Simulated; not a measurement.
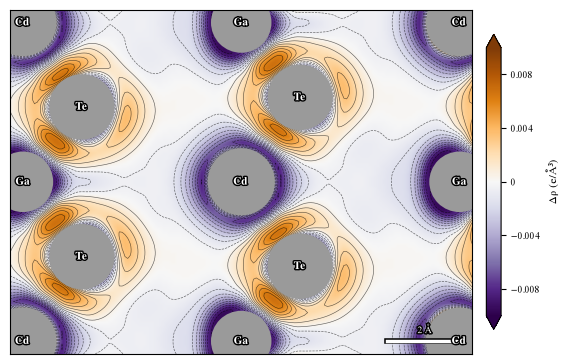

CdGa2Te4: difference of two self-consistent densities at the same geometry, ρ(r2SCAN) − ρ(PBE), on the (110) plane of the conventional cell. Grey discs cover the cores, where the PAW densities can't be compared. Cores are masked to 0.9 Å (Cd), 0.8 Å (Ga) and 0.9 Å (Te).

Space group I-4; not relaxed (largest force 0.7 eV/Å). Spin-orbit coupling, left out here, splits and shifts the levels of such heavy elements, by tenths of an eV up to several eV.

Both runs: unnamed code, scalar-relativistic, plane waves and PAW, same cutoff, k-points and PAW files (made with PBE).

```
CELL_PARAMETERS angstrom
0.00000 -6.09300 0.00000
6.09300 0.00000 0.00000
0.00000 0.00000 11.81000
ATOMIC_POSITIONS crystal
Cd 0.00000 0.00000 0.00000
Cd 0.50000 0.50000 0.50000
Ga 0.50000 0.00000 0.25000
Ga 0.00000 0.50000 0.75000
Ga 0.50000 0.50000 0.00000
Ga 0.00000 0.00000 0.50000
Te 0.74000 0.27000 0.13500
Te 0.24000 0.77000 0.63500
Te 0.77000 0.76000 0.36500
Te 0.27000 0.26000 0.86500
Te 0.26000 0.73000 0.13500
Te 0.76000 0.23000 0.63500
Te 0.23000 0.24000 0.36500
Te 0.73000 0.74000 0.86500
```

Question: What differs between the two levels of theory?

Answer: Against PBE, and outside the masked cores, the largest gain, 0.007 e/Å³, lies 1.1 Å from a tellurium nucleus and 1.4 Å from a gallium one, and the largest loss lies at the edge of the masked core of Ga.
- Bader charges are Cd +0.47, Ga +0.63 and Te −0.43 e with PBE and Cd +0.57, Ga +0.71 and Te −0.50 e with r2SCAN.
- At this volume the pressure is 4 GPa with PBE and 3 GPa with r2SCAN.
- The gap on the mesh is 1.36 eV with PBE and 1.82 eV with r2SCAN.

Of two timed runs behind this (inputs of 7 atoms), the shorter took 2 min of wall time and the longer 2.3 min, on 2 threads of Arm Neoverse N1. Launch command: `dft run input.yaml --threads 2 --pin off --max-ram 4096MiB --backend cpu --events-out ev --progress --plain --runs-dir out`. The hosts were shared, and the program was a development build.
